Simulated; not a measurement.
# Ta: 9 runs along one coordinate

System: Ta (Cmcm, 2 atoms in the cell).
Method: DFT PBEsol, scalar-relativistic, plane waves, PAW, no spin polarisation.

The 9 runs differ only in the geometry, by a strain of the cell at fixed fractional positions. Against run 5, the strain is εxx = −0.99 η and εyy = η. The structure derives from a Materials Project entry.

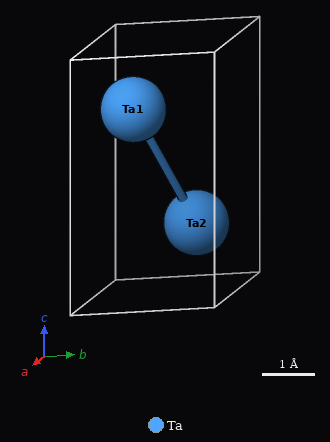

Figure 1. The structure of run 5 (ball-and-stick view of the cell of the calculation, seen slightly off an axis; atoms are numbered from 1 in the order of the input). An atom can appear more than once, as a periodic image.

**Input of run 5**
```yaml
crystal:
  lattice:
    - [2.914873933, 0.0, 0.0]
    - [-1.4574369665, 2.4992369158, 0.0]
    - [0.0, 0.0, 5.166274]
  atoms:
    - { symbol: Ta, position: [0.6666666667, 0.3333333333, 0.75] }
    - { symbol: Ta, position: [0.3333333333, 0.6666666667, 0.25] }
basis:
  ecutwfc: 420
kpoints:
  mp_grid: { grid: [18, 18, 10] }
hamiltonian:
  xc: pbesol
scf:
  occupations: { method: gaussian, width: 0.15 }
output:
  forces: true
  stress: true
  eigenvalues: true
```

Command:
```bash
dft run input.yaml --threads 1 --pin off --max-ram 2560MiB --backend cpu --events-out ev --progress --plain --runs-dir out
```

Run 4 differs from it as follows:
```diff
-    - [2.914873933, 0.0, 0.0]
-    - [-1.4574369665, 2.4992369158, 0.0]
+    - [2.9293757933, 0.0, 0.0]
+    - [-1.4646878967, 2.4866779363, 0.0]
```

**Results, with one run withheld**

```tsv
run	strain parameter η (%)	free energy per atom, from the lowest run given (meV)	pressure (GPa)
1	−1.5075	2.50	−7.00
2	−1.2563	1.94	−7.02
3	−1.0050	1.42	−7.04
4	−0.5025	?	?
5	0.0000	0.00	−7.10
6	1.0050	0.00	−7.10
7	1.5075	0.54	−7.07
8	2.0101	1.36	−7.03
9	2.5126	2.34	−6.98
```

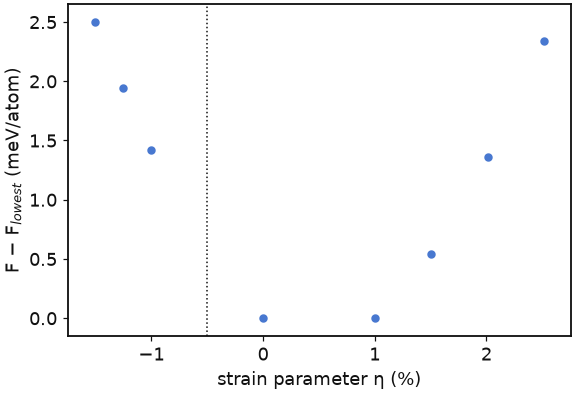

Figure 2. Free energy per atom of the runs given; the dotted line marks run 4.

What should run 4 give?

A cubic polynomial in the coordinate, fitted to the 8 runs given, misses them by at most 0.06 meV per atom. With x = η − 0.4083, it reads F = −0.11849 − 0.11036 x + 0.64403 x² − 0.013498 x³ (meV per atom). At run 4 it gives 0.53 meV per atom, and the run itself gives 0.56. The fit has its minimum at η = 0.4942 %.

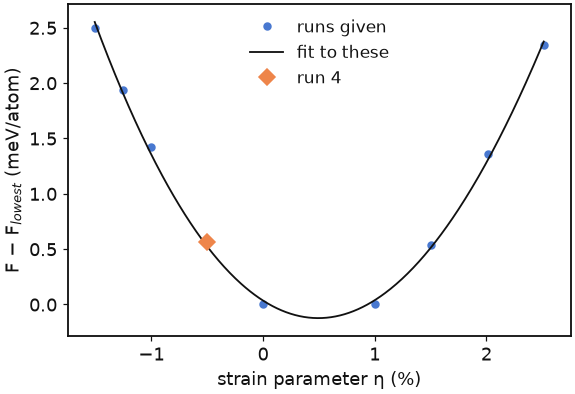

Figure 3. The fit and the withheld run.

**Output, shortened to warnings, some set-up lines, iterations and results (run 4)**
```
Basis set: ecut = 420 eV, 721 PW (Γ), exchange–correlation on 40×40×72 points (8 copies of the dense FFT grid, shifted against one another)
Symmetry: 8 space group operations
k-points: 546 of 3240
Initial density: superposition of atomic densities (neutral atoms: chi_scale 0, normalization atom), corrected by the library's trained network
[...]
SCF iter   1: F=—  HF=-19612.388227 eV  |F-HF|=—  |Δ(HF+E_count)|=         —  Δρ=6.11e-3  dr2=1.02e-2  ethr=1.77e-3  ⟨swp⟩=5.1  Hψ=41094  notcnv=0
SCF iter   2: F=—  HF=-19612.386505 eV  |F-HF|=—  |Δ(HF+E_count)|=   1.72e-3  Δρ=3.76e-3  dr2=4.46e-3  ethr=3.91e-5  ⟨swp⟩=1.4  Hψ=14430  notcnv=0
SCF iter   3: F=—  HF=-19612.385193 eV  |F-HF|=—  |Δ(HF+E_count)|=   1.31e-3  Δρ=4.57e-4  dr2=3.56e-5  ethr=1.72e-5  ⟨swp⟩=2.0  Hψ=11730  notcnv=0
SCF iter   4: F=—  HF=-19612.385202 eV  |F-HF|=—  |Δ(HF+E_count)|=   8.78e-6  Δρ=1.31e-4  dr2=3.08e-6  ethr=1.37e-7  ⟨swp⟩=2.4  Hψ=15520  notcnv=0
SCF iter   5: F=-19612.385202 eV  HF=-19612.385202 eV  |F-HF|=1.49e-8  |Δ(HF+E_count)|=   2.06e-7  Δρ=1.78e-5  dr2=5.89e-8  ethr=1.19e-8  ⟨swp⟩=1.3  Hψ=9949  notcnv=0
SCF iter   6: F=-19612.385202 eV  HF=-19612.385202 eV  |F-HF|=1.26e-9  |Δ(HF+E_count)|=   7.09e-9  Δρ=4.05e-6  dr2=2.91e-9  ethr=2.27e-10  ⟨swp⟩=2.6  Hψ=31049  notcnv=0
SCF 1 converged in 6 iterations: F = -19612.385202 eV  dr2 = 2.91e-9
SCF converged after 6 iterations
Free energy (F): -19612.385202 eV
Harris-Foulkes:  -19612.385202 eV  (|F-HF|=1.26e-9)
Internal energy: -19612.356117 eV  (E = F + TS)
E sigma→0 (E₀):  -19612.370660 eV
Entropy (-TS):   -0.029085 eV (-14.543 meV/atom)
Fermi energy:    17.971616 eV
--- Per-component energies (eV) ---
  E_band       = -233.801627
  E_kinetic    = 729.735960
  E_local      = -1158.122302  (includes V_loc(G=0)·N_el)
  E_nonlocal   = 34.473179
  E_hartree    = 397.872239
  E_xc         = -432.747974
  E_vxc        = -406.033549  (∫ρ·V_xc dr)
  E_paw        = -16544.577040  (= ΣΔE_a)
  E_vpaw       = -229.598837  (= ΣTr[D̂ρ^β])
  E_aug_tail   = 0.000292  (compensation charges beyond the density's cutoff)
  E_ewald      = -2639.417763
  E_core_change = 0.427293  (= ΣΔE_core)
  E_smearing   = -0.029085  (= −TS)
  E_closure    = 0.000000  (closes the sum)
  Σ components = -19612.385202   (vs F -19612.385202, Δ=0.00e0)
--- Forces (eV/Å), atoms counted from 1 ---
  atom   1  Ta    -0.00000000     0.08954475     0.00000000
  atom   2  Ta     0.00000000    -0.08954475     0.00000000
  max |Σ_I F_I| component: 8.67e-19 eV/Å
--- Stress (GPa, compression-positive) ---
       -7.751551      -0.000000       0.000000
       -0.000000      -6.387640      -0.000000
        0.000000      -0.000000      -7.091918
  P = ⅓ Tr σ = -7.0770 GPa (-70.770 kbar)
```

Notes: Spin–orbit coupling is left out, which matters for Ta.

Run times: 9 timed runs behind this (PBEsol single point; inputs of 2 atoms) needed 30 to 38 s of wall time each (median 32 s), on one thread of Intel Xeon at 2.5 GHz (Skylake/Cascade Lake). The hosts were shared with other jobs. The program was a development build.
